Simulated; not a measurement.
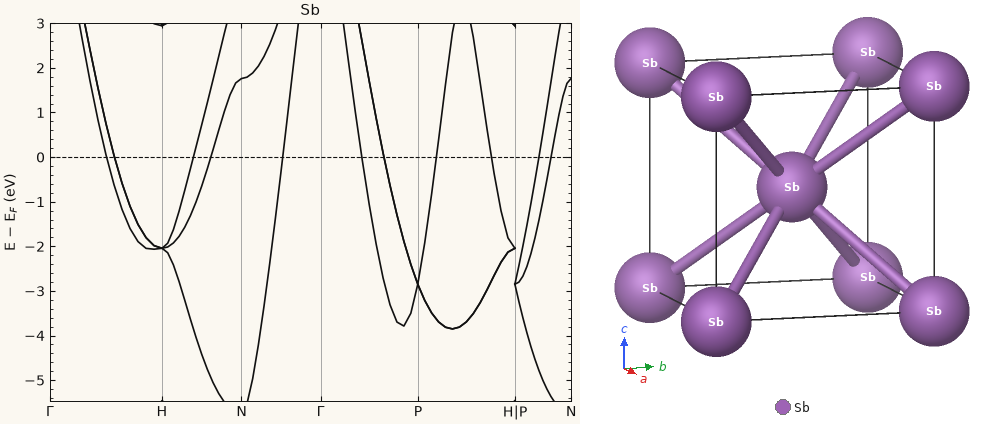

Band structure, beside the structure. Energies are counted from the Fermi level.

This input was run:

```yaml
crystal:
  lattice:
    - [-1.8713408863, 1.8713408863, 1.8713408863]
    - [1.8713408863, -1.8713408863, 1.8713408863]
    - [1.8713408863, 1.8713408863, -1.8713408863]
  atoms:
    - { symbol: Sb, position: [0.0, 0.0, 0.0] }
hamiltonian:
  xc: pbe
  pseudopotentials: { kind: paw }
kpoints:
  mp_grid: { grid: [10, 10, 10] }
  band_path:
    path:
      - [[0.0, 0.0, 0.0], [0.5, -0.5, 0.5], [0.0, 0.0, 0.5], [0.0, 0.0, 0.0], [0.25, 0.25, 0.25], [0.5, -0.5, 0.5]]
      - [[0.25, 0.25, 0.25], [0.0, 0.0, 0.5]]
    npoints: 14
scf:
  occupations: { method: fermi_dirac, width: 0.05 }
  n_extra_bands: 6
output:
  forces: true
  stress: true
  eigenvalues: true
  fatbands: false
```

System: bcc Sb, space group Im-3m, 1 atom in the primitive cell.

Level of theory: PBE, built-in PAW, no spin polarisation, no spin-orbit coupling, 10×10×10 k mesh, 420 eV cutoff, Fermi-Dirac smearing of 0.05 eV.

Is there a gap at the Fermi level?

Answer. A metal: 3 bands cross the Fermi level along this path.

On which lines of the path do bands cross the Fermi level?

Answer. Bands cross the Fermi level on every line of the path.

Spin-orbit coupling is left out, which matters for Sb. The cell is at 3 GPa in this functional. This isn't the form of Sb at room conditions, which is rhombohedral.

The PBE band structure behind this took 0.62 s (wall time) on 2 threads of Intel Xeon 6975P-C (Granite Rapids), with a peak memory of 0.33 GiB. Command: `dft run input.yaml --threads 2 --pin off --max-ram 5632MiB --backend cpu --events-out ev --progress --plain --runs-dir out`. The host was shared with other jobs. The program was a development build.
